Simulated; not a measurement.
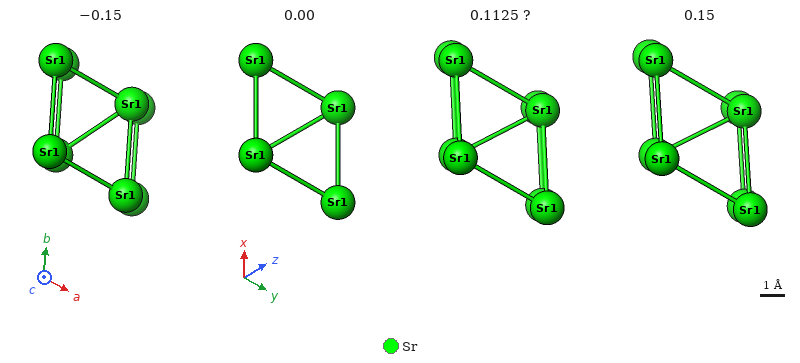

Solid Sr (Im-3m): the cell is strained along y alone, with the atoms kept at their fractional coordinates. x, y and z are the Cartesian axes of the input. Style: ball-and-stick. Shown: the cell of the calculation, along the c axis.

These are results of DFT LDA, scalar-relativistic, plane waves, PAW, not measurements. Set-up: plane-wave cutoff 420 eV; k-point mesh 14 × 14 × 14; occupations gaussian; smearing width 0.15 eV; no spin polarisation. Energies (free energies at the smearing named) are counted from the cell as listed in its source, which wasn't relaxed.

| strain | E − E(ref) (meV/atom) |
| --- | --- |
| −0.1500 | −39.1 |
| −0.1125 | −44.5 |
| −0.0750 | −37.7 |
| −0.0375 | −21.9 |
| 0.0000 | 0.0 |
| 0.0375 | 25.8 |
| 0.0750 | 53.9 |
| 0.1125 | ? |
| 0.1312 | 98.5 |
| 0.1500 | 114.1 |

Question: One row is withheld. What is its energy?

Answer: A straight line between the two neighbours gives 83.7 meV/atom. A cubic through the four nearest rows (0.0375, 0.0750, 0.1312, 0.1500) gives, with Lagrange weights, (−0.0665)(25.8) + (0.3327)(53.9) + (1.0653)(98.5) + (−0.3316)(114.1) = 83.3 meV/atom. The calculation gives 83.4 meV/atom, so the cubic is 0.1 meV/atom too low and the straight line 0.3 meV/atom too high, as the curve bends upwards here.

The whole profile:

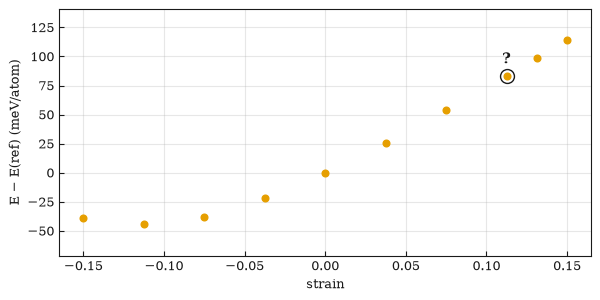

Cost: 10 of the runs behind this (LDA single point) took 1.6 to 4.8 s of wall time each (median 3.7 s), on one thread (processor not recorded). The program was a development build.
